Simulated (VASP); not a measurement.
# NbN: geometry relaxation (part 1 of 3)

- system: NbN (Fm-3m, 2 atoms in the cell)
- method: Kohn-Sham DFT of a periodic cell, PBE, VASP PAW PBE potentials, recommended, no spin polarisation (VASP 6.6.1)

The structure derives from an entry of the Crystallography Open Database.

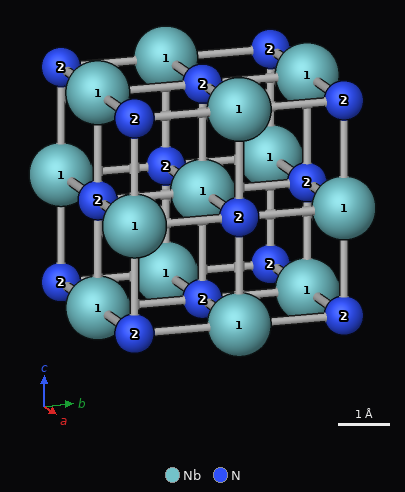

The starting structure (ball-and-stick view of the cell 4 times as large as that of the calculation, set on its symmetry axes, seen slightly off an axis; atoms are numbered from 1 in the order of the input). Near neighbours in the crystal (not all of them lie inside the picture): Nb has 6 N at 2.19 Å; N has 6 Nb at 2.19 Å.

INCAR
```
  PREC = Accurate
  ENCUT = 600
  EDIFF = 1E-6
  ISMEAR = 1
  SIGMA = 0.1
  LREAL = False
  LASPH = True
  NELM = 60
  ALGO = Fast
  ISIF = 3
  LWAVE = False
  LCHARG = False
  GGA = PE
  IBRION = 2
  NSW = 60
  EDIFFG = -0.01
  PSTRESS = 300
  KPAR = 4
```

KPOINTS
```
regular mesh
0
Gamma
  15 15 15
```

POSCAR
```
NbN
1.0
    0.0000000000      2.1945000000      2.1945000000
    2.1945000000      0.0000000000      2.1945000000
    2.1945000000      2.1945000000      0.0000000000
Nb N
1 1
Direct
    0.5000000000      0.5000000000      0.5000000000
    0.0000000000      0.0000000000      0.0000000000
```

Hardware: 4 threads of AMD EPYC (Zen 5), 450 GiB of memory available, shared host.

Launch command:
```bash
cat potpaw_PBE.64/Nb_sv/POTCAR potpaw_PBE.64/N/POTCAR > POTCAR
mpirun -np 4 vasp_std > vasp.out
```

OSZICAR
```
N       E                     dE             d eps       ncg     rms          rms(c)
DAV:   1     0.178427181157E+03    0.17843E+03   -0.11319E+04  3128   0.163E+03
DAV:   2    -0.101530281296E+02   -0.18858E+03   -0.18158E+03  3556   0.532E+02
DAV:   3    -0.234584213673E+02   -0.13305E+02   -0.12950E+02  5559   0.112E+02
DAV:   4    -0.239627546057E+02   -0.50433E+00   -0.49156E+00  3916   0.181E+01
DAV:   5    -0.239881152526E+02   -0.25361E-01   -0.25355E-01  5230   0.342E+00    0.128E+01
RMM:   6    -0.205128793943E+02    0.34752E+01   -0.10803E+01  3538   0.254E+01    0.399E+00
RMM:   7    -0.204830576880E+02    0.29822E-01   -0.10088E+00  3726   0.115E+01    0.257E+00
RMM:   8    -0.205031921136E+02   -0.20134E-01   -0.49607E-01  4038   0.561E+00    0.867E-01
RMM:   9    -0.205160867912E+02   -0.12895E-01   -0.19133E-01  4127   0.335E+00    0.594E-01
RMM:  10    -0.205237854281E+02   -0.76986E-02   -0.76081E-02  4133   0.216E+00    0.619E-01
RMM:  11    -0.205264148289E+02   -0.26294E-02   -0.52490E-02  4111   0.171E+00    0.264E-01
RMM:  12    -0.205290748909E+02   -0.26601E-02   -0.27919E-02  4736   0.931E-01    0.294E-01
RMM:  13    -0.205307384208E+02   -0.16635E-02   -0.17443E-02  4766   0.636E-01    0.336E-01
RMM:  14    -0.205318346961E+02   -0.10963E-02   -0.10942E-02  4711   0.483E-01    0.384E-01
RMM:  15    -0.205317626734E+02    0.72023E-04   -0.71608E-03  4385   0.494E-01    0.264E-01
RMM:  16    -0.205317175364E+02    0.45137E-04   -0.42066E-03  4383   0.502E-01    0.964E-02
RMM:  17    -0.205320065578E+02   -0.28902E-03   -0.30210E-03  4666   0.318E-01    0.104E-01
RMM:  18    -0.205321439191E+02   -0.13736E-03   -0.14570E-03  4598   0.206E-01    0.987E-02
RMM:  19    -0.205322630737E+02   -0.11915E-03   -0.12529E-03  4339   0.150E-01    0.111E-01
RMM:  20    -0.205323218148E+02   -0.58741E-04   -0.67811E-04  4616   0.155E-01    0.735E-02
RMM:  21    -0.205323865668E+02   -0.64752E-04   -0.57620E-04  4218   0.119E-01    0.926E-02
RMM:  22    -0.205324193483E+02   -0.32782E-04   -0.34871E-04  3802   0.831E-02    0.938E-02
RMM:  23    -0.205324460076E+02   -0.26659E-04   -0.27218E-04  3610   0.691E-02    0.956E-02
RMM:  24    -0.205324366787E+02    0.93288E-05   -0.15675E-04  4183   0.800E-02    0.689E-02
RMM:  25    -0.205324381867E+02   -0.15080E-05   -0.13511E-04  4134   0.686E-02    0.540E-02
RMM:  26    -0.205324382487E+02   -0.61973E-07   -0.68326E-05  4139   0.577E-02    0.375E-02
RMM:  27    -0.205324413193E+02   -0.30706E-05   -0.56209E-05  3902   0.525E-02    0.227E-02
RMM:  28    -0.205324442286E+02   -0.29093E-05   -0.33536E-05  3307   0.403E-02    0.152E-02
RMM:  29    -0.205324465283E+02   -0.22997E-05   -0.24039E-05  2774   0.297E-02    0.122E-02
RMM:  30    -0.205324480484E+02   -0.15200E-05   -0.15725E-05  2621   0.264E-02    0.936E-03
RMM:  31    -0.205324495544E+02   -0.15061E-05   -0.11986E-05  2550   0.236E-02    0.316E-03
RMM:  32    -0.205324504120E+02   -0.85756E-06   -0.80232E-06  2453   0.198E-02
   1 F= -.16574709E+02 E0= -.16574644E+02  d E =-.165747E+02
       N       E                     dE             d eps       ncg     rms          rms(c)
DAV:   1    -0.258952194832E+02   -0.53628E+01   -0.24519E+02  3282   0.236E+02    0.283E+01
RMM:   2    -0.195865349647E+02    0.63087E+01   -0.97134E+00  3181   0.497E+01    0.816E+00
RMM:   3    -0.183614350055E+02    0.12251E+01   -0.96886E+00  3721   0.331E+01    0.517E+00
RMM:   4    -0.186403869678E+02   -0.27895E+00   -0.23473E+00  4295   0.153E+01    0.121E+00
RMM:   5    -0.187536380292E+02   -0.11325E+00   -0.80620E-01  4472   0.588E+00    0.122E+00
RMM:   6    -0.187841290582E+02   -0.30491E-01   -0.25765E-01  4401   0.342E+00    0.110E+00
RMM:   7    -0.188051349273E+02   -0.21006E-01   -0.23697E-01  4500   0.282E+00    0.178E+00
RMM:   8    -0.188624775121E+02   -0.57343E-01   -0.17791E-01  4118   0.410E+00    0.468E-01
RMM:   9    -0.188713177810E+02   -0.88403E-02   -0.13215E-01  4303   0.278E+00    0.254E-01
RMM:  10    -0.188787273429E+02   -0.74096E-02   -0.75611E-02  4610   0.164E+00    0.338E-01
RMM:  11    -0.188840403284E+02   -0.53130E-02   -0.53673E-02  4725   0.115E+00    0.469E-01
RMM:  12    -0.188874578782E+02   -0.34175E-02   -0.33735E-02  4572   0.967E-01    0.627E-01
RMM:  13    -0.188898459936E+02   -0.23881E-02   -0.23739E-02  4765   0.754E-01    0.708E-01
RMM:  14    -0.188913343679E+02   -0.14884E-02   -0.15202E-02  4372   0.594E-01    0.755E-01
RMM:  15    -0.188924740413E+02   -0.11397E-02   -0.11043E-02  4488   0.491E-01    0.822E-01
RMM:  16    -0.188933945966E+02   -0.92056E-03   -0.70493E-03  4420   0.438E-01    0.804E-01
RMM:  17    -0.188938460354E+02   -0.45144E-03   -0.54123E-03  4489   0.412E-01    0.749E-01
RMM:  18    -0.188930967494E+02    0.74929E-03   -0.31471E-03  4858   0.515E-01    0.513E-01
RMM:  19    -0.188927912117E+02    0.30554E-03   -0.22985E-03  4724   0.359E-01    0.384E-01
RMM:  20    -0.188926511829E+02    0.14003E-03   -0.99159E-04  4411   0.267E-01    0.273E-01
RMM:  21    -0.188926129867E+02    0.38196E-04   -0.78243E-04  4437   0.202E-01    0.219E-01
RMM:  22    -0.188926015349E+02    0.11452E-04   -0.37398E-04  4383   0.164E-01    0.162E-01
RMM:  23    -0.188926143712E+02   -0.12836E-04   -0.29131E-04  4214   0.988E-02    0.158E-01
RMM:  24    -0.188926066022E+02    0.77690E-05   -0.15831E-04  4172   0.113E-01    0.119E-01
RMM:  25    -0.188926043494E+02    0.22529E-05   -0.12705E-04  3599   0.749E-02    0.122E-01
RMM:  26    -0.188925638401E+02    0.40509E-04   -0.16641E-04  4618   0.193E-01    0.434E-02
RMM:  27    -0.188925638598E+02   -0.19701E-07   -0.52629E-05  3373   0.557E-02    0.393E-02
RMM:  28    -0.188925671152E+02   -0.32554E-05   -0.68207E-05  4393   0.118E-01    0.716E-03
RMM:  29    -0.188925686065E+02   -0.14914E-05   -0.27319E-05  2933   0.345E-02    0.193E-03
RMM:  30    -0.188925703099E+02   -0.17034E-05   -0.15674E-05  2549   0.205E-02    0.181E-03
RMM:  31    -0.188925714130E+02   -0.11031E-05   -0.11923E-05  2380   0.147E-02    0.290E-03
RMM:  32    -0.188925722422E+02   -0.82926E-06   -0.73491E-06  2314   0.136E-02
   2 F= -.15763893E+02 E0= -.15763858E+02  d E =0.810816E+00
       N       E                     dE             d eps       ncg     rms          rms(c)
DAV:   1    -0.235686345468E+02   -0.46761E+01   -0.13076E+02  3430   0.180E+02    0.137E+01
RMM:   2    -0.208230128345E+02    0.27456E+01   -0.74961E+00  3281   0.420E+01    0.573E+00
RMM:   3    -0.203143541424E+02    0.50866E+00   -0.43961E+00  3426   0.227E+01    0.147E+00
RMM:   4    -0.203795389374E+02   -0.65185E-01   -0.82364E-01  3968   0.995E+00    0.817E-01
RMM:   5    -0.203873168929E+02   -0.77780E-02   -0.10509E-01  4233   0.337E+00    0.366E-01
RMM:   6    -0.203986367381E+02   -0.11320E-01   -0.59739E-02  4483   0.192E+00    0.165E-01
RMM:   7    -0.204021810378E+02   -0.35443E-02   -0.22370E-02  4487   0.122E+00    0.198E-01
RMM:   8    -0.204061596475E+02   -0.39786E-02   -0.14884E-02  4597   0.892E-01    0.167E-01
RMM:   9    -0.204073686826E+02   -0.12090E-02   -0.18187E-02  4607   0.778E-01    0.591E-02
RMM:  10    -0.204080263531E+02   -0.65767E-03   -0.63193E-03  4739   0.542E-01    0.770E-02
RMM:  11    -0.204085436423E+02   -0.51729E-03   -0.54784E-03  4648   0.399E-01    0.137E-01
RMM:  12    -0.204088685214E+02   -0.32488E-03   -0.29058E-03  4646   0.335E-01    0.155E-01
RMM:  13    -0.204090470095E+02   -0.17849E-03   -0.21181E-03  4370   0.251E-01    0.161E-01
RMM:  14    -0.204091854485E+02   -0.13844E-03   -0.13121E-03  4108   0.211E-01    0.180E-01
RMM:  15    -0.204092490176E+02   -0.63569E-04   -0.92808E-04  4466   0.198E-01    0.145E-01
RMM:  16    -0.204092590051E+02   -0.99875E-05   -0.57665E-04  4593   0.184E-01    0.103E-01
RMM:  17    -0.204092725046E+02   -0.13500E-04   -0.46017E-04  4597   0.179E-01    0.571E-02
RMM:  18    -0.204092883293E+02   -0.15825E-04   -0.26586E-04  4616   0.125E-01    0.297E-02
RMM:  19    -0.204093044286E+02   -0.16099E-04   -0.17669E-04  4219   0.989E-02    0.244E-02
RMM:  20    -0.204093150311E+02   -0.10603E-04   -0.13590E-04  4001   0.805E-02    0.137E-02
RMM:  21    -0.204093231987E+02   -0.81676E-05   -0.97422E-05  3831   0.692E-02    0.695E-03
RMM:  22    -0.204093290466E+02   -0.58478E-05   -0.62803E-05  3228   0.560E-02    0.535E-03
RMM:  23    -0.204093331312E+02   -0.40846E-05   -0.44736E-05  3095   0.482E-02    0.319E-03
RMM:  24    -0.204093364500E+02   -0.33189E-05   -0.34328E-05  2985   0.409E-02    0.218E-03
RMM:  25    -0.204093387708E+02   -0.23208E-05   -0.23761E-05  2916   0.354E-02    0.225E-03
RMM:  26    -0.204093406690E+02   -0.18981E-05   -0.19068E-05  2855   0.295E-02    0.188E-03
RMM:  27    -0.204093419231E+02   -0.12542E-05   -0.12512E-05  2797   0.257E-02    0.238E-03
RMM:  28    -0.204093429940E+02   -0.10709E-05   -0.10823E-05  2637   0.218E-02    0.208E-03
RMM:  29    -0.204093436755E+02   -0.68142E-06   -0.69412E-06  2555   0.190E-02
   3 F= -.16672911E+02 E0= -.16672883E+02  d E =-.982024E-01
       N       E                     dE             d eps       ncg     rms          rms(c)
DAV:   1    -0.203983563545E+02    0.10987E-01   -0.53563E-02  4245   0.351E+00    0.331E-01
RMM:   2    -0.203970093690E+02    0.13470E-02   -0.29548E-03  3138   0.826E-01    0.114E-01
RMM:   3    -0.203967686694E+02    0.24070E-03   -0.22945E-03  3597   0.490E-01    0.520E-02
RMM:   4    -0.203968182554E+02   -0.49586E-04   -0.41883E-04  4110   0.214E-01    0.181E-02
RMM:   5    -0.203968378464E+02   -0.19591E-04   -0.11231E-04  4081   0.796E-02    0.121E-02
RMM:   6    -0.203968468241E+02   -0.89777E-05   -0.37736E-05  3485   0.449E-02    0.907E-03
RMM:   7    -0.203968553809E+02   -0.85568E-05   -0.35824E-05  3441   0.394E-02    0.105E-02
RMM:   8    -0.203968612253E+02   -0.58444E-05   -0.22228E-05  3598   0.383E-02    0.426E-03
RMM:   9    -0.203968623030E+02   -0.10777E-05   -0.16355E-05  2865   0.258E-02    0.138E-03
RMM:  10    -0.203968631536E+02   -0.85061E-06   -0.88416E-06  2693   0.189E-02
   4 F= -.16673387E+02 E0= -.16673361E+02  d E =-.986782E-01
       N       E                     dE             d eps       ncg     rms          rms(c)
DAV:   1    -0.203924561550E+02    0.44061E-02   -0.65900E-03  3540   0.125E+00    0.113E-01
RMM:   2    -0.203923006457E+02    0.15551E-03   -0.34602E-04  3123   0.288E-01    0.372E-02
RMM:   3    -0.203922745424E+02    0.26103E-04   -0.26310E-04  3503   0.171E-01    0.183E-02
RMM:   4    -0.203922817374E+02   -0.71950E-05   -0.49820E-05  4052   0.739E-02    0.695E-03
RMM:   5    -0.203922849507E+02   -0.32133E-05   -0.14520E-05  3098   0.287E-02    0.420E-03
RMM:   6    -0.203922862195E+02   -0.12688E-05   -0.56454E-06  2597   0.184E-02    0.464E-03
RMM:   7    -0.203922870528E+02   -0.83323E-06   -0.31879E-06  2405   0.129E-02
   5 F= -.16673400E+02 E0= -.16673374E+02  d E =-.986906E-01
```

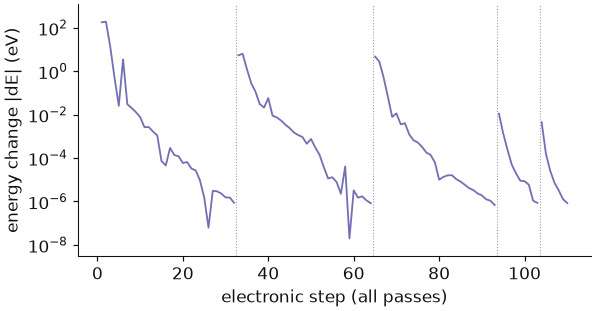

Convergence of the self-consistent field: energy change |dE| against the electronic step. Each stretch between dotted lines is the SCF of one geometry step of a relaxation. The 5 ionic steps take 7 to 32 electronic steps each. The density is held fixed in the first few steps, and dE rises again when its update begins.

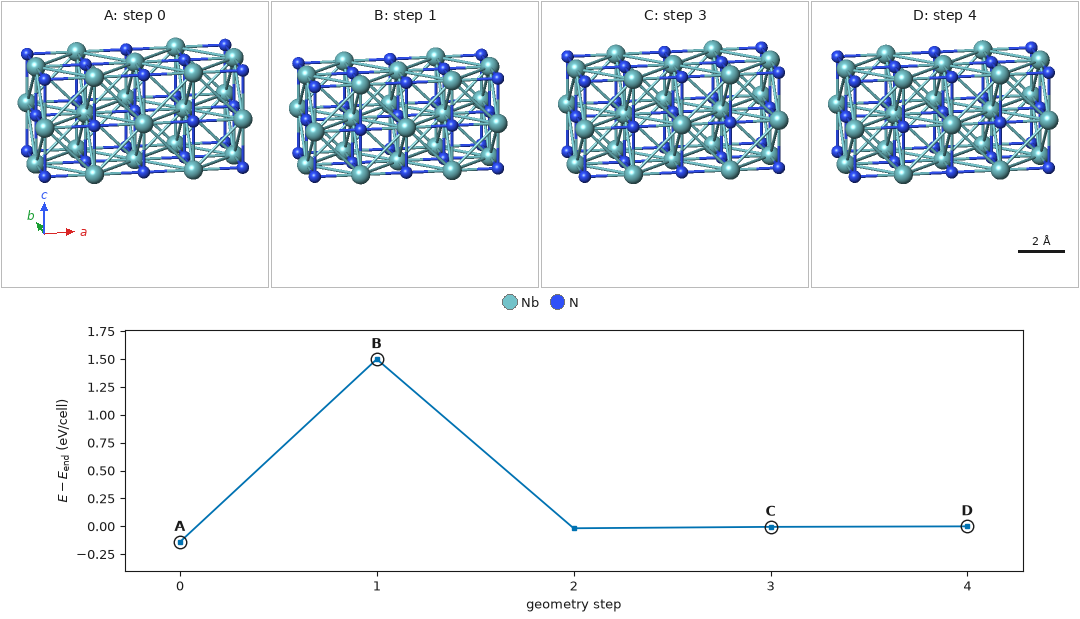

Frames of the relaxation (ball-and-stick view of the cell 4 times as large as that of the calculation, set on its symmetry axes, repeated 2 × 1 × 1, seen slightly off an axis) above the curves, on which the letters mark them (steps are counted from 0).

The PBE cell relaxation behind this (2 atoms in its input) took 90 s of wall time on 4 MPI ranks of AMD EPYC 9R45 (Zen 5). The machine was shared with other jobs, which can slow a run.
